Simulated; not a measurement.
CaO

The calculation's input:

```
crystal:
  lattice:
    - [0.0, 2.3906598074, 2.3906598074]
    - [2.3906598074, 0.0, 2.3906598074]
    - [2.3906598074, 2.3906598074, 0.0]
  atoms:
    - { symbol: Ca, position: [0.0, 0.0, 0.0] }
    - { symbol: O, position: [0.5, 0.5, 0.5] }
basis:
  ecutwfc: 420
kpoints:
  mp_grid: { grid: [8, 8, 8] }
hamiltonian:
  xc: pbe
scf:
  occupations: { method: gaussian, width: 0.02 }
output:
  forces: true
  stress: true
  eigenvalues: true
  write_density: true
  write_potential: true
  elf: true
  volumetric_format: npy
```

Launched as:

```sh
dft run input.yaml --threads 1 --pin off --max-ram 2560MiB --backend cpu --events-out ev --progress --plain --runs-dir out
```

Below, planes, directions and counts refer to the conventional cell (a = 4.78 Å, b = 4.78 Å, c = 4.78 Å, α = 90.00°, β = 90.00°, γ = 90.00°).

Space group Fm-3m; changed on purpose from its base cell (volume × 0.97); computed pressure about 3 GPa in this cell.

Theory: DFT PBE, scalar-relativistic, plane waves, PAW.

Question: What can the converged valence pseudo-density and electron localisation function tell about the bonding?

Answer: Ca–O (2.39 Å): ρ is about 0.26 e/Å³ halfway; the ELF is about 0.10 at the midpoint: an ionic contact with no shared pair.

Question: Does the calculation give a band gap?

Answer: It is gapped, with a Kohn–Sham gap of 3.7 eV on the k-point mesh (the band edges may lie off the mesh, which would make the gap smaller).

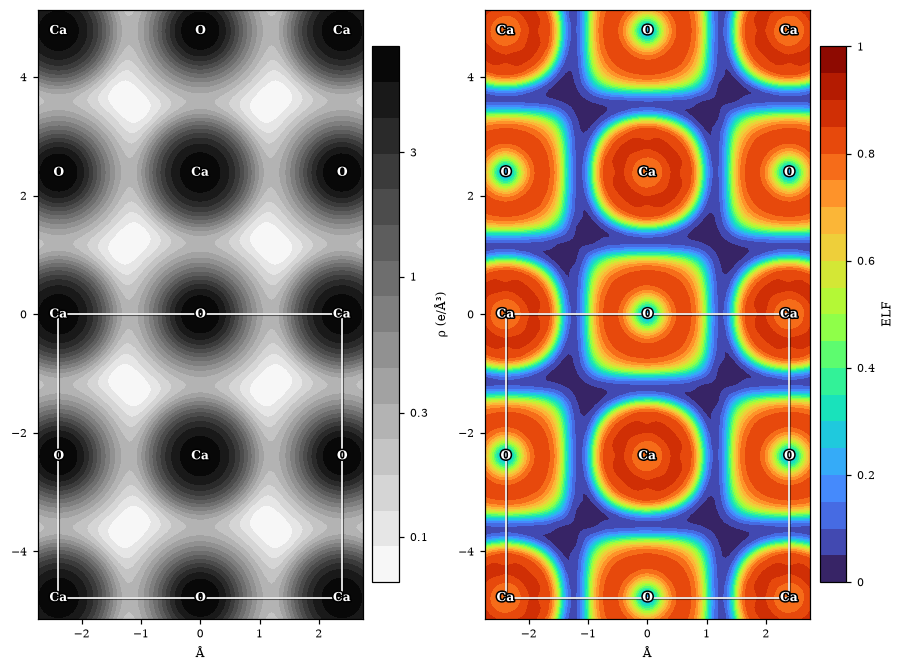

Computed valence pseudo-density and electron localisation function on the (100) plane of the conventional cell, in this order. 

Run time: a run of the PBE single point behind this (2 atoms in its input) took 1.6 s of wall time on one thread of Arm Neoverse N1. The host was shared, so the time is rough. The program was a development build.
